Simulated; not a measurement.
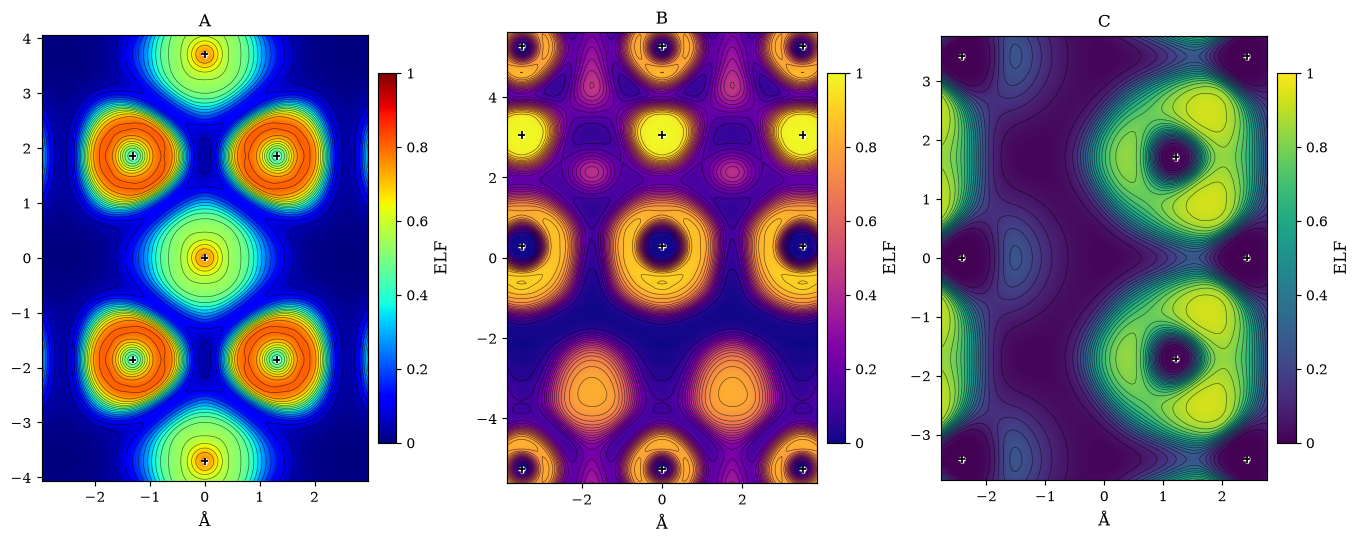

The ELF of 3 systems, each on a plane through atoms (crosses mark nuclei in the plane).

Method: DFT PBEsol, scalar-relativistic, plane waves, PAW.

System 1: ZrHBr, the (100) plane of the conventional cell. Space group P-3m1; a structure from a database of computed crystals, not necessarily the ambient phase; changed on purpose from its base cell (strained and moved within a subgroup); not relaxed (largest force 1.2 eV/Å); computed pressure about −6 GPa in this cell.

```yaml
crystal:
  lattice:
    - [3.49850, 0.00000, 0.00000]
    - [-1.74925, 3.02979, 0.00000]
    - [0.00000, 0.00000, 10.52270]
  atoms:
    - { symbol: Zr, position: [0.33333, 0.66667, 0.64976] }
    - { symbol: Zr, position: [0.66667, 0.33333, 0.35024] }
    - { symbol: H, position: [0.33333, 0.66667, 0.44008] }
    - { symbol: H, position: [0.66667, 0.33333, 0.55992] }
    - { symbol: Br, position: [0.33333, 0.66667, 0.17703] }
    - { symbol: Br, position: [0.66667, 0.33333, 0.82297] }
```

System 2: BeS, the (101) plane of the conventional cell. Space group F-43m.

```
Be S
1.0
     4.83799    0.00000    0.00000
     0.00000    0.00000   -4.83799
     0.00000    4.83799    0.00000
Be S
4 4
Direct
  0.50000 0.50000 0.00000
  0.00000 0.50000 0.50000
  0.00000 0.00000 0.00000
  0.50000 0.00000 0.50000
  0.75000 0.75000 0.25000
  0.25000 0.75000 0.75000
  0.25000 0.25000 0.25000
  0.75000 0.25000 0.75000
```

System 3: HgF2, the (011) plane of the conventional cell. Space group Fm-3m; computed pressure about 25 GPa in this cell.

```cif
data_structure
_symmetry_space_group_name_H-M 'P 1'
_symmetry_Int_Tables_number 1
_cell_length_a 5.2449
_cell_length_b 5.2449
_cell_length_c 5.2449
_cell_angle_alpha 90.000
_cell_angle_beta 90.000
_cell_angle_gamma 90.000
_cell_volume 144.28
loop_
_atom_site_label
_atom_site_type_symbol
_atom_site_fract_x
_atom_site_fract_y
_atom_site_fract_z
_atom_site_occupancy
Hg1 Hg 0.00000 0.00000 0.00000 1
Hg2 Hg 0.50000 0.50000 0.00000 1
Hg3 Hg 0.50000 0.00000 0.50000 1
Hg4 Hg 0.00000 0.50000 0.50000 1
F1 F 0.25000 0.25000 0.25000 1
F2 F 0.75000 0.75000 0.25000 1
F3 F 0.75000 0.25000 0.75000 1
F4 F 0.25000 0.75000 0.75000 1
F5 F 0.75000 0.25000 0.25000 1
F6 F 0.25000 0.75000 0.25000 1
F7 F 0.25000 0.25000 0.75000 1
F8 F 0.75000 0.75000 0.75000 1
```

> Match each panel to its system.

Panel A is system 3, HgF2: the plane holds Hg and F. Hg–F (2.27 Å): the ELF is about 0.15 at the midpoint (no shared electron pair shows on this line). Panel B is system 1, ZrHBr: the plane holds Zr, H and Br. Zr–H (2.21 Å): the ELF climbs to about 1 towards the hydrogen. Panel C is system 2, BeS: the plane holds Be and S. Be–S (2.09 Å): the ELF peaks at about 0.95 between the atoms: a polar covalent bond.

Wall-clock times: PBEsol cell relaxation (2 runs, 2 to 3 atoms), 2.5 to 6.1 s each on one thread of Intel Xeon 6975P-C (Granite Rapids); PBEsol single point (6 atoms), 7.5 s on one thread (processor not recorded). Launch command of the longest: `dft run input.yaml --threads 1 --pin off --max-ram 1331MiB --backend cpu --events-out ev --progress --plain --runs-dir out`. This isn't a like-for-like benchmark. Some hosts were shared with other jobs. The program was a development build.
